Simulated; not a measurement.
# O: a changed input and its effect

System: O (C2/m, 4 atoms in the cell).
Method of run 1: DFT, PBE, all-electron LAPW, scalar-relativistic, spin-polarised.

The structure derives from a Materials Project entry. Text and figures count atoms from 1; the logs count them from 0 in places.

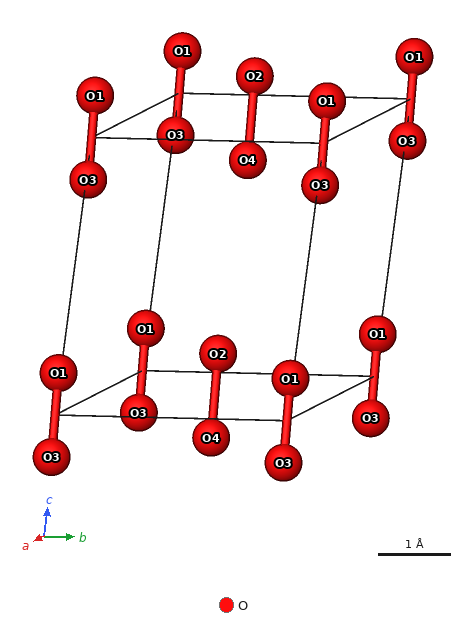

Figure 1. The input geometry (ball-and-stick view of the cell of the calculation, set on other vectors, seen slightly off an axis; atoms are numbered from 1 in the order of the input).

Input file, run 1:
```yaml
crystal:
  lattice:
    - [-2.3944914034, 0.0, 3.6470501824]
    - [0.0, -3.32483188, 0.0]
    - [3.3083143032, 0.0, 3.6470501824]
  atoms:
    - { symbol: O, position: [0.13012019, 0.0, 0.02545383], spin: 0.6 }
    - { symbol: O, position: [0.63012019, 0.5, 0.52545383], spin: -0.6 }
    - { symbol: O, position: [0.86987981, 0.0, 0.97454617], spin: -0.6 }
    - { symbol: O, position: [0.36987981, 0.5, 0.47454617], spin: 0.6 }
magnetization:
  spin_polarized: true
kpoints:
  mp_grid: { grid: [6, 8, 5] }
scf:
  occupations: { method: fermi_dirac, width: 0.05 }
  lower_state_search: "off"
hamiltonian:
  xc: pbe
  pseudopotentials: { kind: all_electron, lapw: { basis_error: 0.001 } }
output:
  forces: true
  stress: true
  eigenvalues: true
  populations: true
```

Command:
```bash
dft run input.yaml --threads 2 --pin off --max-ram 6144MiB --backend cpu --events-out ev --progress --plain --runs-dir out
```

Hardware: 2 threads of Arm Neoverse V2, 24 GiB of memory available, shared host.

Output, shortened to warnings, some set-up lines, iterations and results (run 1):
```
WARN: the starting moments were not kept: the SCF closed with an absolute magnetisation of 1.3e-6 μB, where they sum to 2.4 μB in size (4 sites). That is at most 0.1 of that sum. Measured as dr2_m measures the in/out step, that magnetisation stands 4.1e-13 eV from none, at or under the dr2_threshold of 1.0e-7 eV: it is no larger than a step whose dr2_m would equal this threshold. The system may …
Basis set: ecut = 871.3565515253468 eV, 4035 PW (Γ), exchange–correlation at level 2
Symmetry: 4 space group operations
k-points: 80 of 240
Initial density: superposition of atomic densities (chi_scale 0.1, normalization cell)
[...]
SCF iter   1: F=—  HF=-8182.198119 eV  |F-HF|=—  |Δ(HF+E_count)|=         —  Δρ=3.38e-2 (↑3.38e-2 ↓3.38e-2)  dr2=8.04e-1  dr2_m=3.68e-1  M=0.000 μB ∫|m|=0.692 μB  β_m=0.30  …
SCF iter   2: F=—  HF=-8182.058610 eV  |F-HF|=—  |Δ(HF+E_count)|=   1.40e-1  Δρ=2.52e-2 (↑2.52e-2 ↓2.52e-2)  dr2=3.85e-1  dr2_m=2.44e-1  M=0.000 μB ∫|m|=0.563 μB  β_m=0.30  …
SCF iter   3: F=—  HF=-8181.942629 eV  |F-HF|=—  |Δ(HF+E_count)|=   1.16e-1  Δρ=1.64e-2 (↑1.64e-2 ↓1.64e-2)  dr2=1.42e-2  dr2_m=1.65e-1  M=0.000 μB ∫|m|=0.455 μB  β_m=0.30  …
SCF iter   4: F=—  HF=-8181.986958 eV  |F-HF|=—  |Δ(HF+E_count)|=   4.43e-2  Δρ=1.32e-2 (↑1.32e-2 ↓1.32e-2)  dr2=1.69e-3  dr2_m=1.09e-1  M=0.000 μB ∫|m|=0.372 μB  β_m=0.30  …
SCF iter   5: F=—  HF=-8182.014693 eV  |F-HF|=—  |Δ(HF+E_count)|=   2.77e-2  Δρ=1.07e-2 (↑1.07e-2 ↓1.07e-2)  dr2=1.84e-4  dr2_m=7.22e-2  M=0.000 μB ∫|m|=0.304 μB  β_m=0.30  …
[... 7 lines ...]
SCF iter  13: F=—  HF=-8182.067546 eV  |F-HF|=—  |Δ(HF+E_count)|=   1.54e-7  Δρ=1.14e-5 (↑1.14e-5 ↓1.14e-5)  dr2=1.00e-7  dr2_m=1.14e-8  M=0.000 μB ∫|m|=0.000 μB  β_m=0.59  …
SCF iter  14: F=-8182.067546 eV  HF=-8182.067546 eV  |F-HF|=7.04e-10  |Δ(HF+E_count)|=   4.95e-9  Δρ=3.20e-6 (↑3.20e-6 ↓3.20e-6)  dr2=5.70e-9  dr2_m=2.73e-9  M=0.000 μB …
SCF iter  15: F=-8182.067546 eV  HF=-8182.067546 eV  |F-HF|=8.31e-10  |Δ(HF+E_count)|=   3.52e-9  Δρ=9.72e-7 (↑9.72e-7 ↓9.72e-7)  dr2=1.05e-9  dr2_m=1.67e-10  M=0.000 μB …
SCF iter  16: F=-8182.067546 eV  HF=-8182.067546 eV  |F-HF|=1.73e-11  |Δ(HF+E_count)|=  1.90e-10  Δρ=7.21e-8 (↑7.21e-8 ↓7.21e-8)  dr2=3.98e-12  dr2_m=1.77e-12  M=0.000 μB …
SCF 1 converged in 16 iterations: F = -8182.067546 eV  dr2 = 3.98e-12
SCF converged after 16 iterations
Magnetization: 0.0000 μB (16.0000 up, 16.0000 down)
Absolute magnetization: 0.0000 μB (∫|ρ↑−ρ↓|)
Spin contamination: 0.0000 ħ² per cell (⟨S²⟩ above its minimum at these occupations)
Per-site moments (μB) at R_I (Å): [(1.3237566331980588e-7, 0.6112453014491346), (-1.3237566331980588e-7, 0.6112453014491346), (-1.3237566331980588e-7, 0.6112453014491346), (1.3237566331980588e-7, 0.6112453014491346)]
Free energy (F): -8182.067546 eV
Harris-Foulkes:  -8182.067546 eV  (|F-HF|=1.73e-11)
Internal energy: -8181.961581 eV  (E = F + TS)
E sigma→0 (E₀):  -8182.014564 eV
Entropy (-TS):   -0.105965 eV (-26.491 meV/atom)
Fermi energy:    -0.428939 eV
--- Per-component energies (eV) ---
  E_band       = -4329.392743
  E_kinetic    = 8166.910605
  E_xc         = -916.078451
  E_electrostatic = -15432.793736  (all electrons and nuclei)
  E_smearing   = -0.105965  (= −TS)
  E_closure    = 0.000000  (closes the sum)
  E_atoms      = -8163.614013  (free atoms, spherical and without spin; not in F)
  Σ components = -8182.067546   (vs F -8182.067546, Δ=0.00e0)
  Basis errors (estimates in eV, not in F): energy 6.0e-4 per atom: plane waves 5.5e-4 (3.6e-4 summed), levels above the bands 1.8e-100, relativity 2.3e-8, radial functions 4.6e-5, core shells 0.0e0; eigenvalues (radial functions only) 1.1e-6; not estimated: angular momenta, meshes, grids; target …
--- Forces (eV/Å), atoms counted from 1 ---
  atom   1  O      0.26697455     0.00000000    -0.22252524
  atom   2  O      0.26697455     0.00000000    -0.22252524
  atom   3  O     -0.26697455     0.00000000     0.22252524
  atom   4  O     -0.26697455     0.00000000     0.22252524
  max |Σ_I F_I| component: 0.00e0 eV/Å
--- Stress (GPa, compression-positive) ---
        0.083811       0.000000       1.426467
        0.000000      -2.959060       0.000000
        1.426467       0.000000      -3.455295
  P = ⅓ Tr σ = -2.1102 GPa (-21.102 kbar)
--- Löwdin populations: 4 sites ---
  site symbol       q [e]    m [muB]
     0      O      7.9464     0.0000
     1      O      7.9464    -0.0000
     2      O      7.9464    -0.0000
     3      O      7.9464     0.0000
  spilling = 0.006694 (of n_electrons = 32.000000)
```

For run 2 the input was changed thus:
```diff
-  pseudopotentials: { kind: all_electron, lapw: { basis_error: 0.001 } }
+  pseudopotentials: { kind: paw }
```

What does this change do to the results?

The total energies belong to different models, so their difference says nothing on which is more stable or more accurate. The largest force goes from 0.348 to 0.320 eV/Å. The number of SCF iterations is the same. The plane waves at Γ go from 4035 to 1365. On the same kind of shared host run 2 took about 0.046 times as long.

Output, shortened to warnings, some set-up lines, iterations and results (run 2):
```
WARN: the starting moments were not kept: the SCF closed with an absolute magnetisation of 1.3e-6 μB, where they sum to 2.4 μB in size (4 sites). That is at most 0.1 of that sum. Measured as dr2_m measures the in/out step, that magnetisation stands 5.0e-13 eV from none, at or under the dr2_threshold of 1.0e-7 eV: it is no larger than a step whose dr2_m would equal this threshold. The system may …
Basis set: ecut = 420 eV, 1365 PW (Γ), exchange–correlation on 60×48×72 points (8 copies of the dense FFT grid, shifted against one another)
Symmetry: 4 space group operations
k-points: 80 of 240
Initial density: superposition of atomic densities (chi_scale 0.1, normalization cell)
[...]
SCF iter   1: F=—  HF=-2258.337769 eV  |F-HF|=—  |Δ(HF+E_count)|=         —  Δρ=4.24e-2 (↑4.24e-2 ↓4.24e-2)  dr2=1.08e0  dr2_m=4.72e-1  M=0.000 μB ∫|m|=0.720 μB  β_m=0.30  …
SCF iter   2: F=—  HF=-2258.230488 eV  |F-HF|=—  |Δ(HF+E_count)|=   1.07e-1  Δρ=3.12e-2 (↑3.12e-2 ↓3.12e-2)  dr2=4.98e-1  dr2_m=3.15e-1  M=0.000 μB ∫|m|=0.584 μB  β_m=0.30  …
SCF iter   3: F=—  HF=-2258.138317 eV  |F-HF|=—  |Δ(HF+E_count)|=   9.22e-2  Δρ=1.85e-2 (↑1.85e-2 ↓1.85e-2)  dr2=1.29e-2  dr2_m=2.11e-1  M=0.000 μB ∫|m|=0.467 μB  β_m=0.30  …
SCF iter   4: F=—  HF=-2258.187496 eV  |F-HF|=—  |Δ(HF+E_count)|=   4.92e-2  Δρ=1.49e-2 (↑1.49e-2 ↓1.49e-2)  dr2=2.06e-3  dr2_m=1.39e-1  M=0.000 μB ∫|m|=0.381 μB  β_m=0.30  …
SCF iter   5: F=—  HF=-2258.217037 eV  |F-HF|=—  |Δ(HF+E_count)|=   2.95e-2  Δρ=1.21e-2 (↑1.21e-2 ↓1.21e-2)  dr2=2.12e-4  dr2_m=9.26e-2  M=0.000 μB ∫|m|=0.312 μB  β_m=0.30  …
[... 7 lines ...]
SCF iter  13: F=—  HF=-2258.272279 eV  |F-HF|=—  |Δ(HF+E_count)|=   3.70e-8  Δρ=1.59e-5 (↑1.59e-5 ↓1.59e-5)  dr2=1.85e-7  dr2_m=1.47e-9  M=0.000 μB ∫|m|=0.000 μB  β_m=0.69  …
SCF iter  14: F=-2258.272279 eV  HF=-2258.272279 eV  |F-HF|=1.40e-8  |Δ(HF+E_count)|=   2.75e-8  Δρ=4.64e-6 (↑4.64e-6 ↓4.64e-6)  dr2=2.14e-8  dr2_m=3.84e-10  M=0.000 μB …
SCF iter  15: F=-2258.272279 eV  HF=-2258.272279 eV  |F-HF|=6.75e-10  |Δ(HF+E_count)|=   5.60e-9  Δρ=1.52e-6 (↑1.52e-6 ↓1.52e-6)  dr2=1.49e-9  dr2_m=1.02e-10  M=0.000 μB …
SCF iter  16: F=-2258.272279 eV  HF=-2258.272279 eV  |F-HF|=9.55e-12  |Δ(HF+E_count)|=  1.56e-10  Δρ=2.05e-7 (↑2.05e-7 ↓2.05e-7)  dr2=2.57e-11  dr2_m=3.78e-12  M=0.000 μB …
SCF 1 converged in 16 iterations: F = -2258.272279 eV  dr2 = 2.57e-11
SCF converged after 16 iterations
Magnetization: 0.0000 μB (12.0000 up, 12.0000 down)
Absolute magnetization: 0.0000 μB (∫|ρ↑−ρ↓|, with the PAW one-centre terms)
Spin contamination: 0.0000 ħ² per cell (⟨S²⟩ above its minimum at these occupations)
Per-site moments (μB) at R_I (Å): [(1.2333457392436994e-7, 0.5042773812098575), (-1.2333457392437012e-7, 0.5042773812098579), (-1.2333457395459589e-7, 0.5042773812098575), (1.2333457395459602e-7, 0.5042773812098579)]
Free energy (F): -2258.272279 eV
Harris-Foulkes:  -2258.272279 eV  (|F-HF|=9.55e-12)
Internal energy: -2258.166040 eV  (E = F + TS)
E sigma→0 (E₀):  -2258.219159 eV
Entropy (-TS):   -0.106239 eV (-26.560 meV/atom)
Fermi energy:    -0.478111 eV
--- Per-component energies (eV) ---
  E_band       = -255.926096
  E_kinetic    = 680.402194
  E_local      = -2009.717132  (includes V_loc(G=0)·N_el)
  E_nonlocal   = 194.186038
  E_hartree    = 689.854564
  E_xc         = -285.328963
  E_vxc        = -363.153313  (∫ρ·V_xc dr)
  E_paw        = -627.562924  (= ΣΔE_a)
  E_vpaw       = -137.362247  (= ΣTr[D̂ρ^β])
  E_aug_tail   = 0.009295  (compensation charges beyond the density's cutoff)
  E_ewald      = -900.009113
  E_smearing   = -0.106239  (= −TS)
  E_closure    = 0.000000  (closes the sum)
  Σ components = -2258.272279   (vs F -2258.272279, Δ=0.00e0)
--- Forces (eV/Å), atoms counted from 1 ---
  atom   1  O      0.25386442     0.00000000    -0.19549286
  atom   2  O      0.25386442     0.00000000    -0.19549286
  atom   3  O     -0.25386442     0.00000000     0.19549286
  atom   4  O     -0.25386442     0.00000000     0.19549286
  max |Σ_I F_I| component: 5.55e-17 eV/Å
--- Stress (GPa, compression-positive) ---
        0.110560       0.000000       1.357522
        0.000000      -2.982421       0.000000
        1.357522       0.000000      -3.332376
  P = ⅓ Tr σ = -2.0681 GPa (-20.681 kbar)
--- Löwdin populations: 4 sites ---
  site symbol       q [e]    m [muB]
     0      O      5.9476     0.0000
     1      O      5.9476    -0.0000
     2      O      5.9476    -0.0000
     3      O      5.9476     0.0000
  spilling = 0.008730 (of n_electrons = 24.000000)
```

The two runs side by side:

| quantity | run 1 | run 2 |
| --- | --- | --- |
| outcome | converged | converged |
| free energy per atom (eV) | −2045.5169 | −564.5681 |
| energy per atom, smearing taken to zero (eV) | −2045.5036 | −564.5548 |
| net moment of the cell (μB) | 0.00 | 0.00 |
| absolute moment of the cell (μB) | 0.00 | 0.00 |
| pressure (GPa) | −2.11 | −2.07 |
| largest force (eV/Å) | 0.348 | 0.320 |
| SCF iterations | 16 | 16 |
| irreducible k-points | 80 | 80 |
| plane waves at Γ | 4035 | 1365 |
| wall time (shared host) | 1.8 min | 5 s |

For both runs: Warnings: starting moments were lost or changed.
